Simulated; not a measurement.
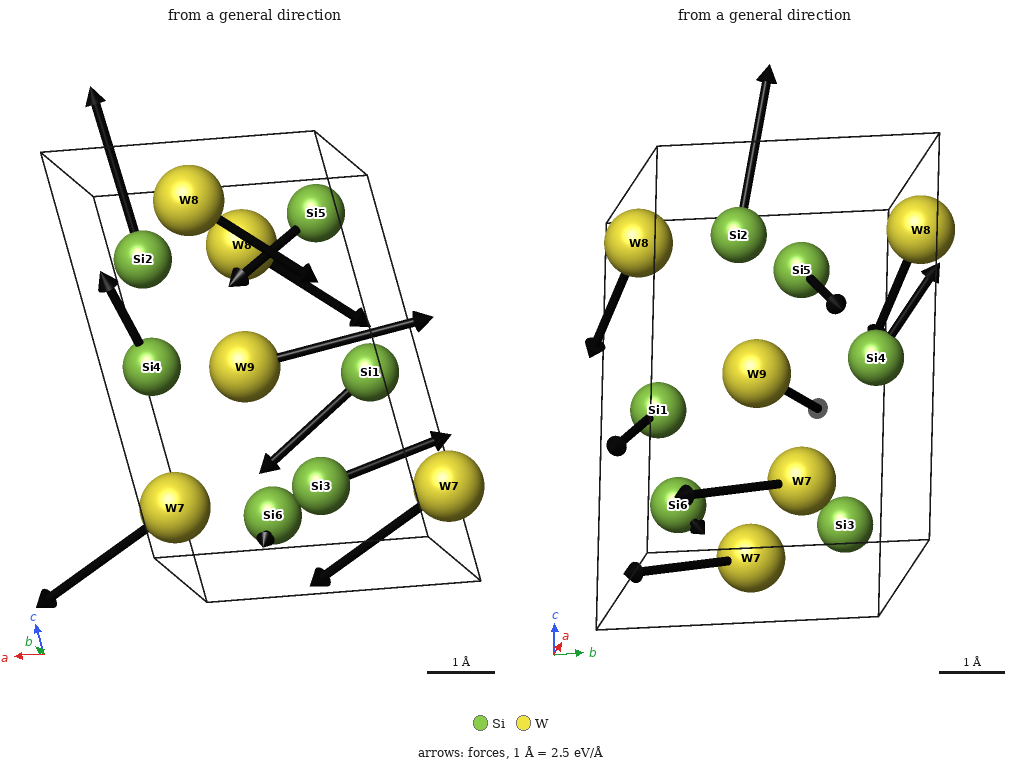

Shown here is a spheres-only view of the crystal, taken from two general directions. One cell (the run's own, in a reduced setting) is framed, with atoms on its boundary repeated. The arrows are the computed forces on the atoms.

System: Si$_{2}$W. The numbers come from an electronic-structure code, DFT PBEsol, scalar-relativistic, plane waves, PAW, using E_cut = 420 eV, k-points about 0.17 Å⁻¹ apart, Gaussian smearing of 0.15 eV, no spin polarisation.

> Is the structure at a minimum of the energy?

No. The atoms still feel forces of up to about 6.3 eV/Å, far above a usual threshold of 0.01 to 0.03 eV/Å.

Provenance: a structure listed in the Materials Project. The cell was then strained or its atoms displaced on purpose. The program was used for an electronic-structure calculation on it.

Run time: the PBEsol single point behind this (9 atoms in its input) took 24 s of wall time on 2 threads of AMD EPYC 9R45 (Zen 5), with a peak memory of 1.5 GiB. The host was shared, and the program was a development build.
